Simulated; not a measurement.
# Rh: a failed or faulty run and its cure

System: Rh (Fm-3m, 1 atom in the cell).
Method of run 1: DFT, LDA, plane waves, PAW.

The structure derives from an entry of the Crystallography Open Database. Text and figures count atoms from 1; the logs count them from 0 in places.

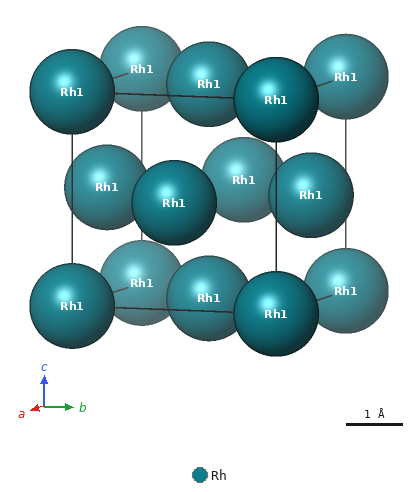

The input geometry (spheres-only view of the cell 4 times as large as that of the calculation, set on its symmetry axes, seen slightly off an axis; atoms are numbered from 1 in the order of the input).

The input, run 1:
```yaml
crystal:
  lattice:
    - [0.0, 1.94908875, 1.94908875]
    - [1.94908875, 0.0, 1.94908875]
    - [1.94908875, 1.94908875, 0.0]
  atoms:
    - { symbol: Rh, position: [0.0, 0.0, 0.0] }
basis:
  ecutwfc: 420
kpoints:
  mp_grid: { grid: [22, 22, 22] }
hamiltonian:
  xc: lda
scf:
  occupations: { method: gaussian, width: 0.15 }
  max_iter: 50
output:
  forces: true
  eigenvalues: true
  stress: true
accuracy: [1, 2]
```

Launched with:
```bash
dft run input.yaml --threads 1 --pin off --max-ram 2560MiB --backend cpu --events-out ev --progress --plain --runs-dir out
```

Hardware: 1 thread of AMD EPYC (Zen 3), 189 GiB of memory available, shared host.

Output (run 1):
```
Error: YAML parse error: error: line 21 column 11: expected string scalar
  --> <input>:21:11
   |
19 |   eigenvalues: true
20 |   stress: true
21 | accuracy: [1, 2]
   |           ^ expected string scalar
```

**What should be changed in this input?**

This input holds a deliberate fault: a value of the wrong type (`accuracy`). The program refused the input: “YAML parse error: error: line 21 column 11: expected string scalar --> <input>:21:11 | 19 | eigenvalues: true 20 | stress: true 21 | accuracy: [1, 2] | ^ expected string scalar”

A run of the same system that converges differs from this input as follows (lines with − go, lines with + come):
```diff
-  max_iter: 50
-accuracy: [1, 2]
```

Output, shortened to warnings, some set-up lines, iterations and results (run 2):
```
Basis set: ecut = 420 eV, 283 PW (Γ)
Symmetry: 48 space group operations
k-points: 328 of 10648
Initial density: superposition of atomic densities (neutral atoms: chi_scale 0, normalization atom), corrected by the library's trained network
[...]
SCF iter   1: F=—  HF=-6278.510784 eV  |F-HF|=—  |Δ(HF+E_count)|=         —  Δρ=1.12e-2  dr2=1.28e-2  ethr=1.77e-3  ⟨swp⟩=4.6  Hψ=22746  notcnv=0
SCF iter   2: F=—  HF=-6278.507814 eV  |F-HF|=—  |Δ(HF+E_count)|=   2.97e-3  Δρ=5.43e-3  dr2=2.12e-3  ethr=7.51e-5  ⟨swp⟩=2.5  Hψ=8650  notcnv=0
SCF iter   3: F=—  HF=-6278.507256 eV  |F-HF|=—  |Δ(HF+E_count)|=   5.58e-4  Δρ=2.52e-3  dr2=1.73e-4  ethr=1.25e-5  ⟨swp⟩=2.5  Hψ=6391  notcnv=0
SCF iter   4: F=—  HF=-6278.507220 eV  |F-HF|=—  |Δ(HF+E_count)|=   3.59e-5  Δρ=1.08e-4  dr2=5.62e-7  ethr=1.02e-6  ⟨swp⟩=2.0  Hψ=4570  notcnv=0
SCF iter   5: F=—  HF=-6278.507221 eV  |F-HF|=—  |Δ(HF+E_count)|=   7.86e-7  Δρ=4.32e-5  dr2=6.97e-8  ethr=3.30e-9  ⟨swp⟩=2.8  Hψ=7454  notcnv=0
SCF iter   6: F=-6278.507221 eV  HF=-6278.507221 eV  |F-HF|=5.02e-10  |Δ(HF+E_count)|=   1.48e-8  Δρ=6.30e-6  dr2=9.75e-10  ethr=4.10e-10  ⟨swp⟩=2.5  Hψ=15234  notcnv=0
SCF 1 converged in 6 iterations: F = -6278.507221 eV  dr2 = 9.75e-10
SCF converged after 6 iterations
Free energy (F): -6278.507221 eV
Harris-Foulkes:  -6278.507221 eV  (|F-HF|=5.02e-10)
Internal energy: -6278.490292 eV  (E = F + TS)
E sigma→0 (E₀):  -6278.498756 eV
Entropy (-TS):   -0.016929 eV (-16.929 meV/atom)
Fermi energy:    20.001924 eV
--- Per-component energies (eV) ---
  E_band       = -120.638302
  E_kinetic    = 570.801954
  E_local      = -1658.282681  (includes V_loc(G=0)·N_el)
  E_nonlocal   = 360.306861
  E_hartree    = 578.581156
  E_xc         = -219.523383
  E_vxc        = -276.723909  (∫ρ·V_xc dr)
  E_paw        = -3463.713806  (= ΣΔE_a)
  E_vpaw       = -273.904406  (= ΣTr[D̂ρ^β])
  E_aug_tail   = 0.000792  (compensation charges beyond the density's cutoff)
  E_ewald      = -2447.283668
  E_core_change = 0.622482  (= ΣΔE_core)
  E_smearing   = -0.016929  (= −TS)
  E_closure    = -0.000000  (closes the sum)
  Σ components = -6278.507221   (vs F -6278.507221, Δ=0.00e0)
--- Forces (eV/Å), atoms counted from 1 ---
  atom   1  Rh    -0.00000000     0.00000000     0.00000000
  max |Σ_I F_I| component: 6.16e-32 eV/Å
--- Stress (GPa, compression-positive) ---
      -26.842032       0.000000       0.000000
        0.000000     -26.842032      -0.000000
        0.000000       0.000000     -26.842032
  P = ⅓ Tr σ = -26.8420 GPa (-268.420 kbar)
```

The two runs side by side:

```tsv
quantity	run 1	run 2
outcome	refused	converged
free energy per atom (eV)	–	−6278.5072
gap on the mesh (eV)	–	0.00
pressure (GPa)	–	−26.84
volume per atom (Å³)	–	14.81
largest force (eV/Å)	–	0.000
SCF iterations	–	6
irreducible k-points	–	328
plane waves at Γ	–	283
```

Notes on run 2: The cell is under a tension of 27 GPa at this level, so it is not at its volume of zero pressure.
